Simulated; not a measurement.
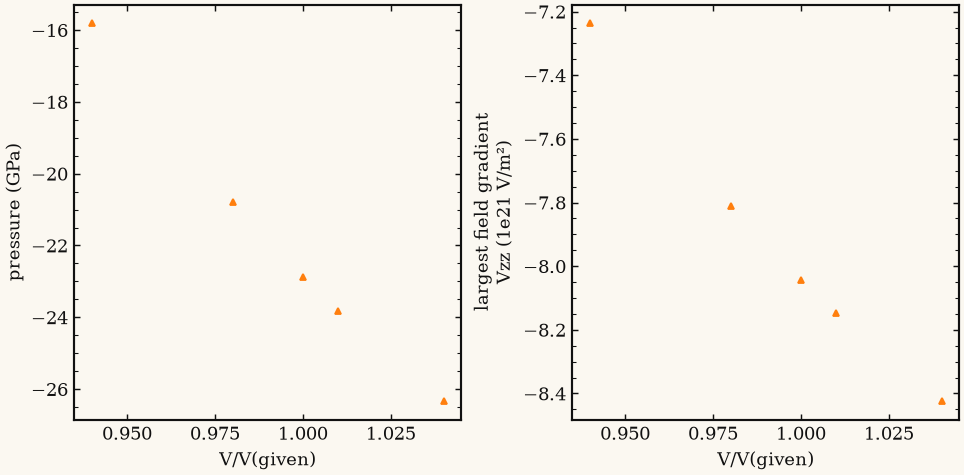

The figure shows the pressure and largest field gradient Vzz against V/V(given) for Nb₃Si, space group Pm-3m (No. 221).

Structure:
```yaml
crystal:
  lattice:
    - [4.22000, 0.00000, 0.00000]
    - [0.00000, 4.22000, 0.00000]
    - [0.00000, 0.00000, 4.22000]
  atoms:
    - { symbol: Nb, position: [0.00000, 0.50000, 0.50000] }
    - { symbol: Nb, position: [0.50000, 0.00000, 0.50000] }
    - { symbol: Nb, position: [0.50000, 0.50000, 0.00000] }
    - { symbol: Si, position: [0.00000, 0.00000, 0.00000] }
```

Computed with an electronic-structure code: periodic Kohn-Sham DFT of a crystal at fixed atoms, scaled to the stated factor times the given cell; pressure positive in compression. Level: LDA.

- method: all-electron PAW
- relativity: scalar
- k mesh: 8×8×8
- occupations: Fermi–Dirac
- smearing width: 0.05 eV
- nucleus: Gaussian

V(given) is 18.79 Å³/atom.

How does the pressure vary with V/V(given)?

It falls from −15.8 GPa at V/V(given) 0.94 to −26.3 GPa at 1.04.

How does the largest field gradient Vzz vary with V/V(given)?

It falls from −7.237 1e21 V/m² at V/V(given) 0.94 to −8.423 1e21 V/m² at 1.04.

Keep in mind: field gradient without spin-orbit coupling on heavy atoms; no gap: field gradients move with the k mesh; the volumes run don't bracket the minimum of the energy, so any equilibrium value is extrapolated.

The computed values:

| V/V(given) | pressure (GPa) | largest field gradient Vzz (1e21 V/m²) |
| --- | --- | --- |
| 0.94 | −15.8 | −7.237 |
| 0.98 | −20.8 | −7.810 |
| 1.00 | −22.9 | −8.043 |
| 1.01 | −23.8 | −8.148 |
| 1.04 | −26.3 | −8.423 |

Timing: 5 timed runs behind this (inputs of 4 atoms) took 14 to 30 s of wall time each (median 15 s), on one thread of Arm Neoverse V1. Launch command: `dft run input.yaml --threads 1 --pin off --max-ram 4096MiB --backend cpu --events-out ev --progress --plain --runs-dir out`. The hosts were shared with other jobs. The program was a development build.
